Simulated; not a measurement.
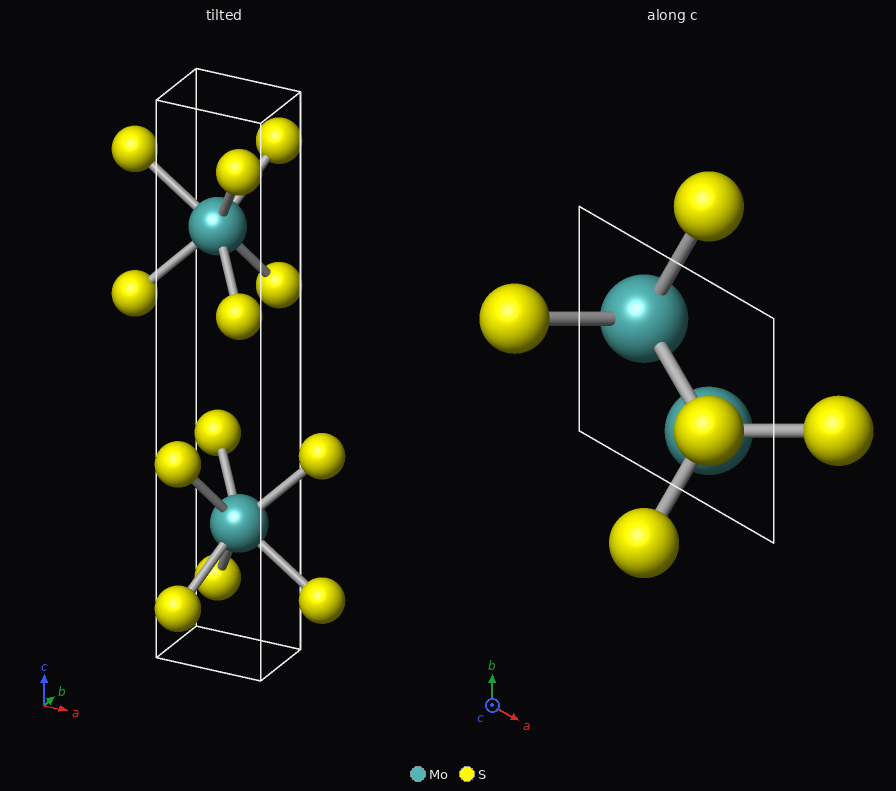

Ball-and-stick drawing of the structure, looking slightly off an axis and along the c axis. One unit cell is outlined, and atoms on its boundary appear in each equivalent place. Some neighbours outside the box are added. Cell: a = 3.15 Å, b = 3.15 Å, c = 12.09 Å, α = 90.00°, β = 90.00°, γ = 120.00°.

The starting point was a structure listed in the Materials Project. Earlier steps of the study may have refined or changed the cell and positions. It went into a calculation with the program.

Notes on the structure:

Answer. The formula is MoS₂. Within 0.01 Å the space group is P6_3/mmc (No. 194), primitive hexagonal: 2H molybdenite (MoS₂) type. The cell comprises 2 formula units: 2 Mo, 4 S. Mo bonds to six S in a trigonal prismatic arrangement at about 2.4 Å. S bonds to three Mo in a trigonal pyramidal arrangement at about 2.4 Å. Some metal-metal contacts may not be counted. The contacts within bonding distance build MoS2 layers parallel to (001).

The numbers come from an electronic-structure code, DFT PBE+D3(BJ), scalar-relativistic, plane waves, PAW, using plane waves up to 420 eV, a 12×12×4 sampling of the Brillouin zone, Gaussian smearing of 0.02 eV, no spin polarisation.

Predict the gap.

Answer. A semiconductor at this level, with a gap of 0.79 eV, indirect.

How are the electrons shared out in a Bader analysis?

Answer. Mo +1.22 e; S -0.61 e.

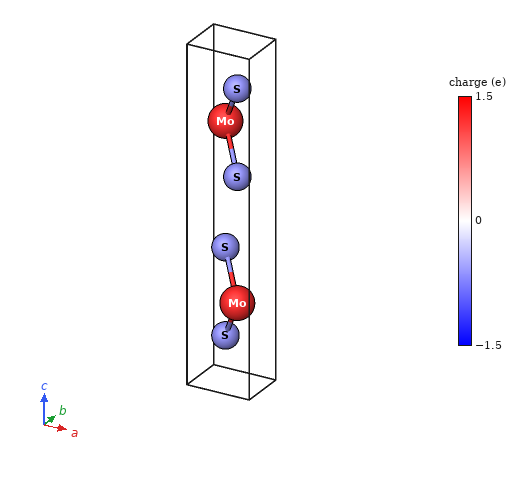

The atoms coloured by those charges. The run's cell of 6 atoms is drawn.

Has the structure come to rest?

Answer. Yes. All forces vanish to within 0.01 eV/Å. The pressure is 0.0 GPa, close to zero.

Timing: the PBE+D3(BJ) single point behind this (6 atoms in its input) took 55 s of wall time on one thread of AMD EPYC 9R45 (Zen 5). The command was `dft run input.yaml --threads 1 --pin off --max-ram 2560MiB --backend cpu --events-out ev --progress --plain --runs-dir out`. The host was shared, and the program was a development build.
